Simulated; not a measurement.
**Two runs on Rh**

System: Rh (2 atoms in the cell).
Method of the first run: DFT PBE, scalar-relativistic, plane waves, PAW, no spin polarisation.

The structure derives from a Materials Project entry. Text and figures count atoms from 1; the logs count them from 0 in places.

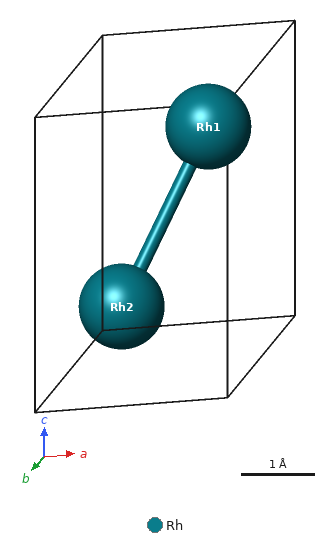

Figure 1. The structure as given in the input (ball-and-stick view of the cell of the calculation, seen at an oblique angle; atoms are numbered from 1 in the order of the input). Near neighbours in the crystal (not all of them lie inside the picture): Rh has 12 Rh at 2.68 to 2.74 Å.

The input, the first run:
```yaml
crystal:
  lattice:
    - [2.6808332253, 0.0, 0.0]
    - [-1.3404166126, 2.3216696764, 0.0]
    - [0.0, 0.0, 4.5298124111]
  atoms:
    - { symbol: Rh, position: [0.6666666667, 0.3333333333, 0.75] }
    - { symbol: Rh, position: [0.3333333333, 0.6666666667, 0.25] }
basis:
  ecutwfc: 420
kpoints:
  mp_grid: { grid: [30, 30, 16] }
hamiltonian:
  xc: pbe
scf:
  occupations: { method: gaussian, width: 0.15 }
output:
  forces: true
  stress: true
  eigenvalues: true
```

Launched with:
```bash
dft run input.yaml --threads 1 --pin off --max-ram 2560MiB --backend cpu --events-out ev --progress --plain --runs-dir out
```

Hardware: 1 thread of Intel Xeon Gold (Sapphire Rapids), 64 GiB of memory available, shared host.

Output, shortened to warnings, some set-up lines, iterations and results (the first run):
```
Basis set: ecut = 420 eV, 549 PW (Γ), exchange–correlation on 36×36×64 points (8 copies of the dense FFT grid, shifted against one another)
Symmetry: 24 space group operations
k-points: 819 of 14400
Initial density: superposition of atomic densities (neutral atoms: chi_scale 0, normalization atom), corrected by the library's trained network
[...]
SCF iter   1: F=—  HF=-12805.686057 eV  |F-HF|=—  |Δ(HF+E_count)|=         —  Δρ=7.28e-3  dr2=2.38e-3  ethr=1.77e-3  ⟨swp⟩=4.6  Hψ=64806  notcnv=0
SCF iter   2: F=—  HF=-12805.688447 eV  |F-HF|=—  |Δ(HF+E_count)|=   2.39e-3  Δρ=4.00e-3  dr2=7.76e-4  ethr=6.99e-6  ⟨swp⟩=2.0  Hψ=31144  notcnv=0
SCF iter   3: F=—  HF=-12805.688984 eV  |F-HF|=—  |Δ(HF+E_count)|=   5.37e-4  Δρ=3.59e-4  dr2=1.41e-5  ethr=2.28e-6  ⟨swp⟩=2.1  Hψ=23003  notcnv=0
SCF iter   4: F=—  HF=-12805.688998 eV  |F-HF|=—  |Δ(HF+E_count)|=   1.40e-5  Δρ=1.44e-4  dr2=1.73e-6  ethr=4.14e-8  ⟨swp⟩=2.3  Hψ=26810  notcnv=0
SCF iter   5: F=-12805.688999 eV  HF=-12805.688999 eV  |F-HF|=7.48e-9  |Δ(HF+E_count)|=   1.26e-6  Δρ=1.75e-5  dr2=5.50e-8  ethr=5.09e-9  ⟨swp⟩=2.0  Hψ=24149  notcnv=0
SCF iter   6: F=-12805.688999 eV  HF=-12805.688999 eV  |F-HF|=1.63e-9  |Δ(HF+E_count)|=   9.78e-9  Δρ=4.30e-6  dr2=3.33e-9  ethr=1.62e-10  ⟨swp⟩=2.0  Hψ=63267  notcnv=0
SCF 1 converged in 6 iterations: F = -12805.688999 eV  dr2 = 3.33e-9
SCF converged after 6 iterations
Free energy (F): -12805.688999 eV
Harris-Foulkes:  -12805.688999 eV  (|F-HF|=1.63e-9)
Internal energy: -12805.650871 eV  (E = F + TS)
E sigma→0 (E₀):  -12805.669935 eV
Entropy (-TS):   -0.038128 eV (-19.064 meV/atom)
Fermi energy:    21.739867 eV
--- Per-component energies (eV) ---
  E_band       = -190.701087
  E_kinetic    = 1145.743504
  E_local      = -3190.667174  (includes V_loc(G=0)·N_el)
  E_nonlocal   = 709.369936
  E_hartree    = 1121.847479
  E_xc         = -443.442866
  E_vxc        = -556.655141  (∫ρ·V_xc dr)
  E_paw        = -7173.828228  (= ΣΔE_a)
  E_vpaw       = -542.191769  (= ΣTr[D̂ρ^β])
  E_aug_tail   = 0.001712  (compensation charges beyond the density's cutoff)
  E_ewald      = -4974.675234
  E_smearing   = -0.038128  (= −TS)
  E_closure    = -0.000000  (closes the sum)
  Σ components = -12805.688999   (vs F -12805.688999, Δ=0.00e0)
--- Forces (eV/Å), atoms counted from 1 ---
  atom   1  Rh    -0.00000000     0.00000000     0.00000000
  atom   2  Rh     0.00000000    -0.00000000    -0.00000000
  max |Σ_I F_I| component: 9.25e-18 eV/Å
--- Stress (GPa, compression-positive) ---
        4.387172      -0.000000      -0.000000
       -0.000000       4.387172      -0.000000
       -0.000000      -0.000000      -7.204107
  P = ⅓ Tr σ = 0.5234 GPa (5.234 kbar)
```

The input of the second run differs as follows (lines with − go, lines with + come):
```diff
-    - { symbol: Rh, position: [0.6666666667, 0.3333333333, 0.75] }
-    - { symbol: Rh, position: [0.3333333333, 0.6666666667, 0.25] }
+    - { symbol: Rh, position: [0.6666666667, 0.3333333333, 0.75], spin: 0.2 }
+    - { symbol: Rh, position: [0.3333333333, 0.6666666667, 0.25], spin: 0.2 }
+  pseudopotentials: { kind: nc }
+magnetization:
+  spin_polarized: true
```

How does the second run compare with the first run?

The total energies belong to different models, so their difference says nothing on which is more stable or more accurate. The pressure goes from 0.52 to 2.21 GPa. With spin allowed, the absolute moment of the cell comes to 0.00 μB. The SCF takes 15 iterations against 6. On the same kind of shared host the second run took about 4.6 times as long. The two runs start from different initial densities, which also moves the count.

Output, shortened to warnings, some set-up lines, iterations and results (the second run):
```
Warning: basis.ecutwfc = 420 eV is below the records' recommended 1197.300995 eV, and the density's cutoff is lower with it unless basis.ecutrho_ratio is high enough to keep the records' density cutoff: compare with a run at a higher cutoff
WARN: the starting moments were not kept: the SCF closed with an absolute magnetisation of 1.0e-5 μB, where they sum to 0.4 μB in size (2 sites). That is at most 0.1 of that sum. Measured as dr2_m measures the in/out step, that magnetisation stands 3.5e-11 eV from none, at or under the dr2_threshold of 1.0e-7 eV: it is no larger than a step whose dr2_m would equal this threshold. The system may …
Basis set: ecut = 420 eV, 549 PW (Γ), exchange–correlation on 36×36×64 points (8 copies of the dense FFT grid, shifted against one another)
Symmetry: 24 space group operations
k-points: 819 of 14400
Initial density: superposition of atomic densities (chi_scale 0.1, normalization cell)
[...]
SCF iter   1: F=—  HF=-6352.086580 eV  |F-HF|=—  |Δ(HF+E_count)|=         —  Δρ=1.47e-1 (↑1.47e-1 ↓1.32e-1)  dr2=1.28e1  dr2_m=2.30e-2  M=0.153 μB ∫|m|=0.156 μB  β_m=0.30  …
SCF iter   2: F=—  HF=-6349.455002 eV  |F-HF|=—  |Δ(HF+E_count)|=    2.63e0  Δρ=9.44e-2 (↑9.44e-2 ↓8.36e-2)  dr2=4.95e0  dr2_m=1.24e-2  M=0.139 μB ∫|m|=0.144 μB  β_m=0.30  …
SCF iter   3: F=—  HF=-6348.009633 eV  |F-HF|=—  |Δ(HF+E_count)|=    1.45e0  Δρ=1.87e-2 (↑1.75e-2 ↓1.87e-2)  dr2=4.71e-2  dr2_m=5.57e-3  M=0.137 μB ∫|m|=0.142 μB  β_m=0.30  …
SCF iter   4: F=—  HF=-6348.025133 eV  |F-HF|=—  |Δ(HF+E_count)|=   1.55e-2  Δρ=1.28e-2 (↑1.24e-2 ↓1.28e-2)  dr2=2.09e-2  dr2_m=3.79e-3  M=0.119 μB ∫|m|=0.125 μB  β_m=0.30  …
SCF iter   5: F=—  HF=-6348.047159 eV  |F-HF|=—  |Δ(HF+E_count)|=   2.20e-2  Δρ=3.82e-3 (↑3.82e-3 ↓3.28e-3)  dr2=1.52e-3  dr2_m=2.60e-3  M=0.104 μB ∫|m|=0.110 μB  β_m=0.30  …
[... 6 lines ...]
SCF iter  12: F=—  HF=-6348.048699 eV  |F-HF|=—  |Δ(HF+E_count)|=   1.25e-4  Δρ=4.93e-5 (↑4.93e-5 ↓4.93e-5)  dr2=2.86e-9  dr2_m=6.27e-7  M=0.002 μB ∫|m|=0.002 μB  β_m=0.89  …
SCF iter  13: F=—  HF=-6348.049652 eV  |F-HF|=—  |Δ(HF+E_count)|=   9.53e-4  Δρ=2.17e-5 (↑1.53e-5 ↓2.17e-5)  dr2=7.61e-8  dr2_m=6.75e-9  M=0.000 μB ∫|m|=0.000 μB  β_m=0.94  …
SCF iter  14: F=—  HF=-6348.049652 eV  |F-HF|=—  |Δ(HF+E_count)|=   6.58e-9  Δρ=4.97e-6 (↑2.52e-6 ↓4.97e-6)  dr2=2.74e-9  dr2_m=8.86e-10  M=0.000 μB ∫|m|=0.000 μB  β_m=0.97  …
SCF iter  15: F=-6348.049652 eV  HF=-6348.049652 eV  |F-HF|=5.09e-11  |Δ(HF+E_count)|=   1.65e-9  Δρ=1.06e-6 (↑1.06e-6 ↓7.58e-7)  dr2=1.81e-10  dr2_m=1.81e-11  M=-0.000 μB …
SCF 1 converged in 15 iterations: F = -6348.049652 eV  dr2 = 1.81e-10
SCF converged after 15 iterations
Magnetization: -0.0000 μB (17.0000 up, 17.0000 down)
Absolute magnetization: 0.0000 μB (∫|ρ↑−ρ↓|)
Spin contamination: 0.0000 ħ² per cell (⟨S²⟩ above its minimum at these occupations)
Per-site moments (μB) at R_I (Å): [(-4.832307593491903e-6, 1.1058437054316843), (-4.832307593749634e-6, 1.1058437054316843)]
Free energy (F): -6348.049652 eV
Harris-Foulkes:  -6348.049652 eV  (|F-HF|=5.09e-11)
Internal energy: -6348.018260 eV  (E = F + TS)
E sigma→0 (E₀):  -6348.033956 eV
Entropy (-TS):   -0.031392 eV (-15.696 meV/atom)
Fermi energy:    22.543165 eV
--- Per-component energies (eV) ---
  E_band       = -196.533408
  E_kinetic    = 2029.217062
  E_local      = -4059.379706  (includes V_loc(G=0)·N_el)
  E_nonlocal   = 678.674585
  E_hartree    = 999.330720
  E_xc         = -1021.185687
  E_vxc        = -843.706612  (∫ρ·V_xc dr)
  E_ewald      = -4974.675234
  E_smearing   = -0.031392  (= −TS)
  E_closure    = 0.000000  (closes the sum)
  Σ components = -6348.049652   (vs F -6348.049652, Δ=0.00e0)
--- Forces (eV/Å), atoms counted from 1 ---
  atom   1  Rh     0.00000000    -0.00000000     0.00000000
  atom   2  Rh    -0.00000000     0.00000000    -0.00000000
  max |Σ_I F_I| component: 0.00e0 eV/Å
--- Stress (GPa, compression-positive) ---
        9.152001      -0.000000       0.000000
       -0.000000       9.152001       0.000000
        0.000000       0.000000     -11.677117
  P = ⅓ Tr σ = 2.2090 GPa (22.090 kbar)
```

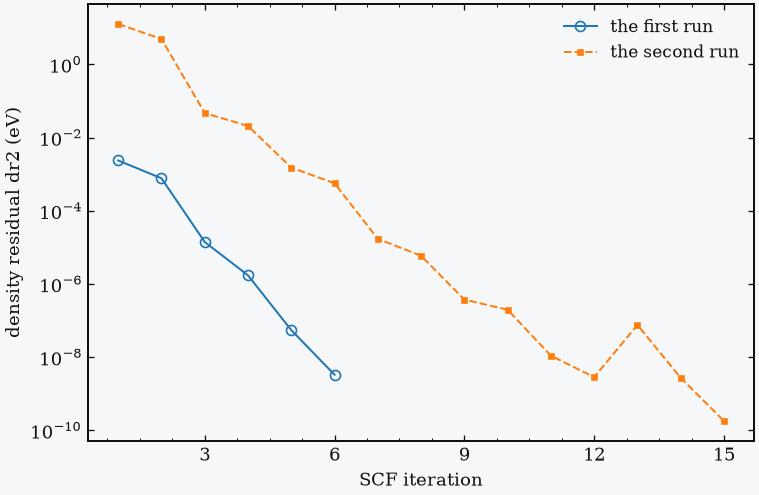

Figure 2. Convergence of the two runs: density residual dr2 against the SCF iteration. The first run takes 6 iterations in all, and the second run takes 15.

The two runs side by side:

| quantity | the first run | the second run |
| --- | --- | --- |
| outcome | converged | converged |
| free energy per atom (eV) | −6402.8445 | −3174.0248 |
| energy per atom, smearing taken to zero (eV) | −6402.8350 | −3174.0170 |
| gap on the mesh (eV) | 0.00 | 0.00 |
| pressure (GPa) | 0.52 | 2.21 |
| largest force (eV/Å) | 0.000 | 0.000 |
| SCF iterations | 6 | 15 |
| irreducible k-points | 819 | 819 |
| plane waves at Γ | 549 | 549 |
| net moment of the cell (μB) | – | 0.00 |
| absolute moment of the cell (μB) | – | 0.00 |
| wall time (shared host) | 9.8 s | 45 s |

For the second run: These settings are looser than, or depart from, a standard set-up, so the numbers are not reference values for this system. Warnings: the cutoff is below the recommended one; starting moments were lost or changed.
